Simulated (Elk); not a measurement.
Run report: NbRu, single-point calculation

System: NbRu (2 atoms in the cell).
Method: DFT, PBEsol, all-electron APW+lo, Dirac cores, scalar-relativistic bands; ground state, no spin polarisation (Elk 11.2.3 (patched build)).

The structure derives from an entry of the Crystallography Open Database.

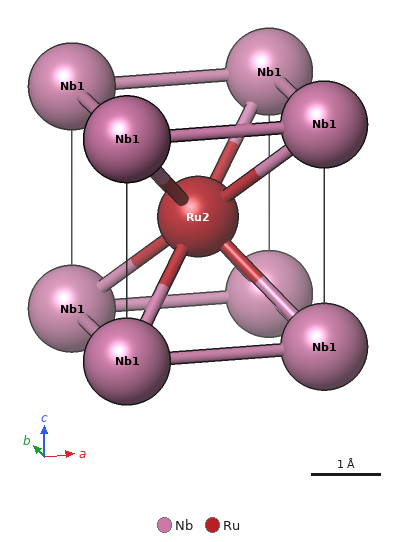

*The structure (ball-and-stick view of the cell of the calculation, seen slightly off an axis; atoms are numbered from 1 in the order of the input).*

Near neighbours in the crystal (not all of them lie inside the picture): Nb has 4 Nb at 3.00 Å and 8 Ru at 2.71 Å; Ru has 8 Nb at 2.71 Å and 4 Ru at 3.00 Å.

Input file (elk.in)
```
tasks
  0

xctype
  22

rgkmax
  7.5

gmaxvr
  14.0

lmaxapw
  9

lmaxo
  7

lmaxi
  2

nrmtscf
  1.5

lradstp
  4

nempty
  5

epspot
  1e-06

epsengy
  0.0001

maxscl
  150

swidth
  0.001

sppath
  './'

avec
  5.66917837388 0.00000000000 0.00000000000
  0.00000000000 5.66917837388 0.00000000000
  0.00000000000 0.00000000000 6.38727430124

atoms
  2
  'Nb.in'
  1
  0.000000000000 0.000000000000 0.000000000000   0.000 0.000 0.000
  'Ru.in'
  1
  0.500000000000 0.500000000000 0.500000000000   0.000 0.000 0.000

ngridk
  10 10 8
```

Launched with:
```bash
OMP_NUM_THREADS=1 elk
```

Standard output
```
┌─────────────────────────────────┐
│ Elk code version 11.2.3 started │
└─────────────────────────────────┘

Info(readinput): the functional depends on the density's gradient
 twice the muffin-tin radial points are taken where nrmtscf is not given

┌──────────────────┐
│ Current task : 0 │
└──────────────────┘

┌──────────────────┐
│ Elk code stopped │
└──────────────────┘
```

INFO.OUT (set-up, first and last loops)
```
┌─────────────────────────┐
│ Elk code version 11.2.3 │
└─────────────────────────┘

All units are atomic (Hartree, Bohr, etc.)

┌─────────────────────────────────────────────────┐
│ Ground-state run starting from atomic densities │
└─────────────────────────────────────────────────┘

Lattice vectors :
   5.669178374       0.000000000       0.000000000
   0.000000000       5.669178374       0.000000000
   0.000000000       0.000000000       6.387274301

Reciprocal lattice vectors :
   1.108306159       0.000000000       0.000000000
   0.000000000       1.108306159       0.000000000
   0.000000000       0.000000000      0.9837036913

Unit cell volume      :    205.2843353
Brillouin zone volume :    1.208325092

Muffin-tin inner radius fraction :   0.1000000000E-01

Nuclei treated as point charges

Species : 1 (Nb)
 parameters loaded from : Nb.in
 name : niobium
 nuclear charge    :   -41.00000000
 electronic charge :    41.00000000
 atomic mass :    169357.9704
 muffin-tin radius :    2.360000000
 number of radial points in muffin-tin :    897
 inner part over the whole radius :   0.9648666075E-02
 number on inner part of muffin-tin    :    641
 approximate nuclear radius :   0.8268951942E-04
 number of mesh points to nuclear radius :    331
 atomic positions (lattice), magnetic fields (Cartesian) :
  1 :   0.00000000  0.00000000  0.00000000    0.00000000  0.00000000  0.00000000

Species : 2 (Ru)
 parameters loaded from : Ru.in
 name : ruthenium
 nuclear charge    :   -44.00000000
 electronic charge :    44.00000000
 atomic mass :    184239.3393
 muffin-tin radius :    2.360000000
 number of radial points in muffin-tin :    897
 inner part over the whole radius :   0.9551810228E-02
 number on inner part of muffin-tin    :    641
 approximate nuclear radius :   0.8462081736E-04
 number of mesh points to nuclear radius :    334
 atomic positions (lattice), magnetic fields (Cartesian) :
  1 :   0.50000000  0.50000000  0.50000000    0.00000000  0.00000000  0.00000000

Total number of atoms per unit cell :    2
Total muffin-tin volume :    110.1170616
 ratio of muffin-tin to unit cell volume :   0.5364123930

Spin treatment :
 spin-unpolarised

Number of Bravais lattice symmetries :   16
Number of crystal symmetries         :   16
Crystal has inversion symmetry
Real symmetric eigensolver will be used

k-point grid :     10    10     8
k-point offset :    0.000000000       0.000000000       0.000000000
k-point set is reduced with full crystal symmetry group
Total number of k-points :      105

Muffin-tin radius times maximum |G+k| :    7.500000000
 using average radius
Maximum |G+k| for APW functions       :    3.177966102
Maximum (1/2)|G+k|²                   :    5.049734272
Maximum |G| for potential and density :    14.00000000
Constant for pseudocharge density :    8
 order of it for each species :   15  15
 order of it for pair densities of each species (exact exchange by exxq0 0: 16) :   11  11
Radial integration step length :    4

G-vector grid sizes :     27    27    30
Number of G-vectors :     9509

Maximum angular momentum used for
 APW functions            :    9
 outer part of muffin-tin :    7
 inner part of muffin-tin :    2

Total nuclear charge    :   -85.00000000
Total core charge       :    56.00000000
Total valence charge    :    29.00000000
Total excess charge     :    0.000000000
Total electronic charge :    85.00000000

Effective Wigner radius, rₛ :   0.8323054887

Number of empty states         :     10
Total number of valence states :     25
Total number of core states    :     56

Third-order local-orbitals added for an l without core states : T
Total number of local-orbitals :     36

Exchange-correlation functional :     22     0     0
 PBEsol, Phys. Rev. Lett. 100, 136406 (2008)
 gradient requirement :    1
 generalised gradient approximation (GGA)

Smearing type :    3
 Fermi-Dirac
Smearing width :   0.1000000000E-02
Effective electronic temperature (K) :    315.7750248

Mixing type :    3
 Broyden mixing, J. Phys. A: Math. Gen. 17, L317 (1984)

Kohn-Sham potential initialised from atomic data

┌──────────────────────────────┐
│ Self-consistent loop started │
└──────────────────────────────┘

┌─────────────────┐
│ Loop number : 1 │
└─────────────────┘

Energies :
 Fermi                       :     0.35305899493005
 sum of occupied eigenvalues :     -4963.3364214768
 electron kinetic            :      8656.4100468265
 core electron kinetic       :      8450.3904530665
 Coulomb                     :     -16757.111131138
 Coulomb potential           :     -13296.772317943
 nuclear-nuclear             :     -1114.9324951374
 electron-nuclear            :     -18019.193774498
 Hartree                     :      2377.0151384972
 Madelung                    :     -10108.724972167
 xc potential                :     -322.97415036038
 exchange                    :     -243.04302802337
 correlation                 :     -5.0614010630603
 electron entropic           :    -0.25499454647989E-03
 total energy                :     -8348.8057683929

Charges :
 core                        :    56.00000000
 valence                     :    29.00000000
 interstitial                :    4.407443370
 muffin-tins (core leakage)
  species : 1 (Nb)
   atom 1                    :    38.34391040     (  0.5130666271E-05)
  species : 2 (Ru)
   atom 1                    :    42.24864624     ( -0.8087839980E-06)
 total in muffin-tins        :    80.59255663
 total calculated charge     :    84.99981577
 total charge                :    85.00000000
 error                       :   0.1842263848E-03

[... loops left out ...]

┌──────────────────┐
│ Loop number : 16 │
└──────────────────┘

Energies :
 Fermi                       :     0.49929728271402
 sum of occupied eigenvalues :     -4955.3632366025
 electron kinetic            :      8663.9963243578
 core electron kinetic       :      8450.8268535632
 Coulomb                     :     -16763.416742804
 Coulomb potential           :     -13292.825561830
 nuclear-nuclear             :     -1114.9324951374
 electron-nuclear            :     -18036.252812011
 Hartree                     :      2387.7685643438
 Madelung                    :     -10117.003961889
 xc potential                :     -326.53399913025
 exchange                    :     -243.48124094431
 correlation                 :     -5.0617237083985
 electron entropic           :    -0.28193773571481E-03
 total energy                :     -8347.9636650370

Charges :
 core                        :    56.00000000
 valence                     :    29.00000000
 interstitial                :    4.059945349
 muffin-tins (core leakage)
  species : 1 (Nb)
   atom 1                    :    38.60145083     (  0.4676418875E-05)
  species : 2 (Ru)
   atom 1                    :    42.33860382     ( -0.8287137909E-06)
 total in muffin-tins        :    80.94005465
 total calculated charge     :    84.99977455
 total charge                :    85.00000000
 error                       :   0.2254504173E-03

┌──────────────────────────────┐
│ Self-consistent loop stopped │
└──────────────────────────────┘

Wrote STATE.OUT
```

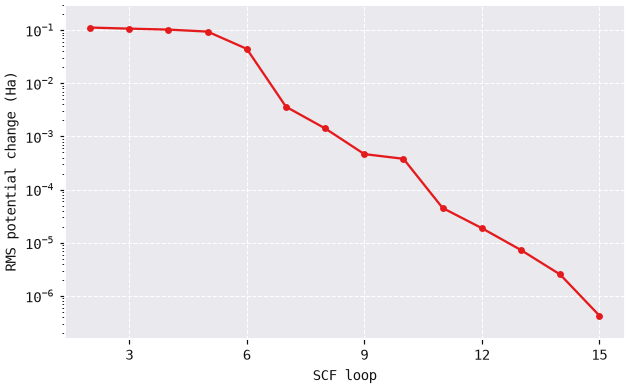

*Convergence of the self-consistent field: RMS potential change against the SCF loop.*

The residual falls at every step.

Key numbers

- outcome: converged
- space group (tolerance 0.01 Å): P4/mmm (123)
- total energy: −8347.963665 hartree
- Fermi energy: 0.499297 hartree
- hardware: 1 thread of Intel Xeon (Granite Rapids), 64 GiB of memory available, shared host
- wall time: 15 s
- peak memory: 0.07 GiB
